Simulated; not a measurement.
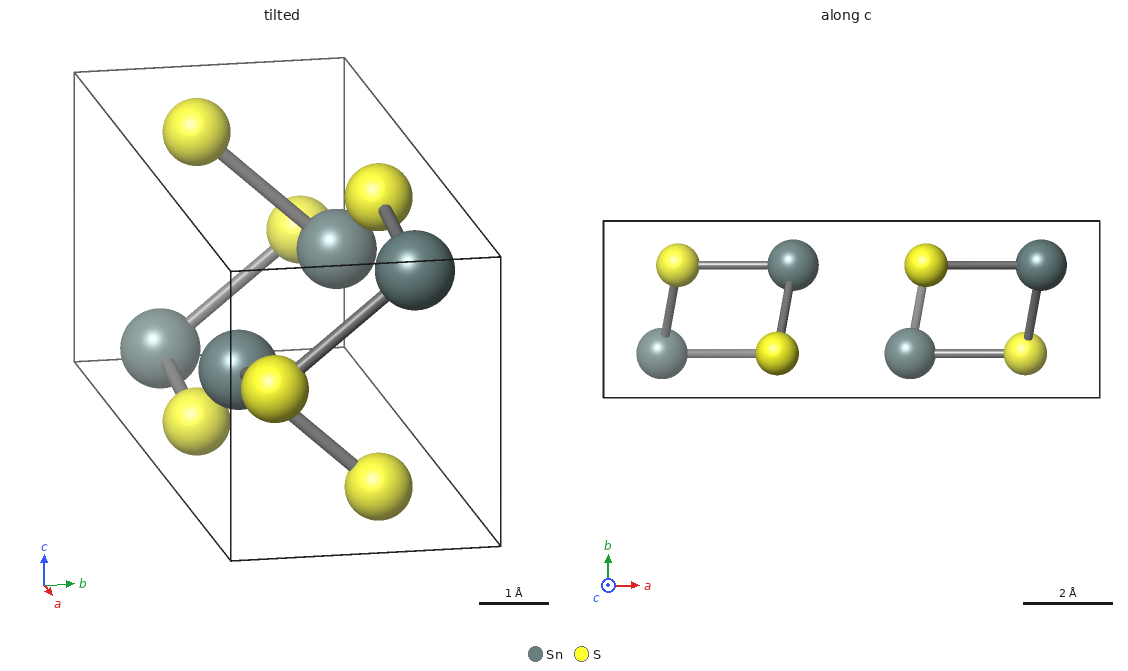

Ball-and-stick representation of a periodic structure, projected slightly off an axis and along the c axis. The conventional unit cell is outlined; an atom on or near a face, edge or corner is repeated at each equivalent position. Cell: a = 11.23 Å, b = 4.00 Å, c = 4.35 Å, α = 90.00°, β = 90.00°, γ = 90.00°.

The structure is a structure as deposited in the Crystallography Open Database, scaled to 101.3 % of the listed volume; no relaxation was done. It was the input of a calculation with the program.

### Give a description of the structure.

The stoichiometry is SnS. The structure has Pnma (No. 62) symmetry and a primitive orthorhombic lattice. It has 8 atoms to the cell (4 Sn, 4 S). Sn is coordinated by three S in a trigonal pyramidal arrangement at about 2.6 to 2.7 Å. Each S atom is coordinated by three Sn in a trigonal pyramidal arrangement at about 2.6 to 2.7 Å. The contacts within bonding distance build SnS layers parallel to (100).

Method used: DFT, PAW plane waves, r2SCAN. It ran with a kinetic-energy cutoff of 500 eV, k-points about 0.24 Å⁻¹ apart, cold smearing of 0.12 eV, no spin polarisation.

### Predict the gap.

A semiconductor at this level, with a gap of 1.07 eV on the k-mesh.

### State the Bader charges by element.

Sn +1.02 e; S -1.02 e.

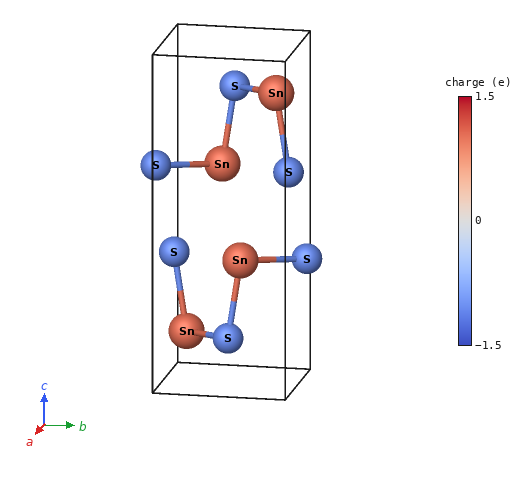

The atoms coloured by those charges. The run's cell of 8 atoms is drawn, so axes and origin can differ from the first picture.

### Is this an equilibrium geometry for the method given?

No. The largest force is 0.30 eV/Å, on Sn. The pressure is 0.1 GPa, close to zero. The stress isn't hydrostatic: its largest component is 0.4 GPa in size.

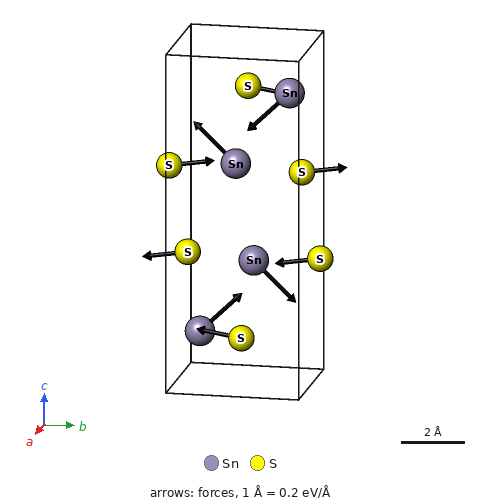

The forces as arrows. The run's cell of 8 atoms is drawn, so axes and origin can differ from the first picture.

The run behind this (8 atoms in its input) needed 68 s on one thread (processor not recorded). The program was a development build.
